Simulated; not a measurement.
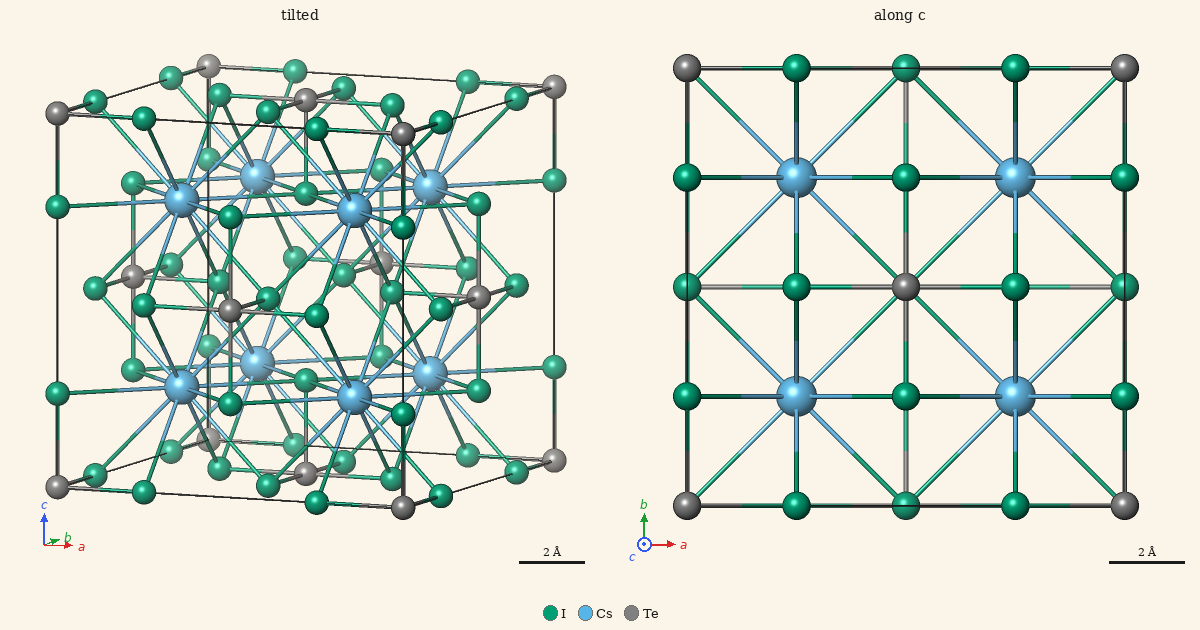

Ball-and-stick model, viewed slightly off an axis and along the c axis. One conventional unit cell is framed, with atoms on its boundary repeated. Cell: a = 11.77 Å, b = 11.77 Å, c = 11.77 Å, α = 90.00°, β = 90.00°, γ = 90.00°.

The model is a structure as deposited in the Crystallography Open Database, scaled to 101.8 % of the listed volume; its atoms and cell weren't optimised. A calculation with the program used it as input.

### What can be read from this drawing?

The structure is one of Cs₂TeI₆. Its lattice is face-centred cubic, its space group Fm-3m (No. 225). Atoms per cell: 36 (8 Cs, 4 Te, 24 I). Each I atom has four Cs and one Te in a distorted square pyramidal arrangement (about 4.2 Å to Cs, 2.9 Å to Te) around it. Cs bonds to twelve I in a cuboctahedral arrangement at about 4.2 Å. The Te atoms are each bonded to six I in an octahedral arrangement at about 2.9 Å. With all bonds counted the structure is a three-dimensional framework. Leaving out the bonds to Cs, what remains is separate TeI6 groups.

Electronic-structure method: DFT, PAW plane waves, r2SCAN. Parameters: E_cut = 500 eV, k-points about 0.23 Å⁻¹ apart, Gaussian smearing of 0.067 eV, no spin polarisation.

### Classify it as metallic or gapped, with the value.

A semiconductor at this level, with a gap of 1.55 eV on the k-mesh.

### List the Bader charges.

Cs +0.85 e; Te +0.92 e; I -0.44 e.

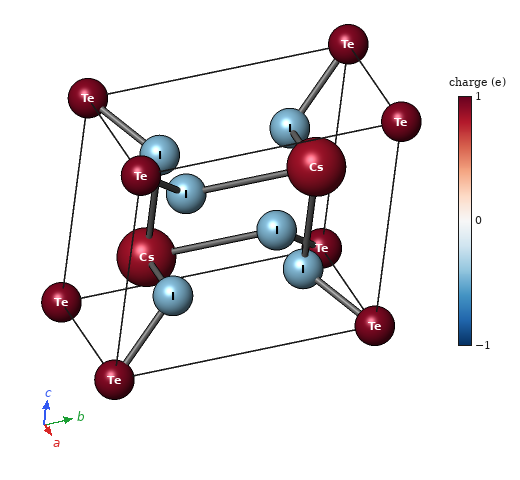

The atoms coloured by those charges. The run's cell of 9 atoms is drawn, so axes and origin can differ from the first picture.

### Is this the optimised geometry for these settings?

No. The largest force is 0.05 eV/Å, on I. The pressure is 0.5 GPa, so the cell would expand.

Cost: the run behind this (9 atoms in its input) took 3 min on one thread (processor not recorded). The program was a development build.
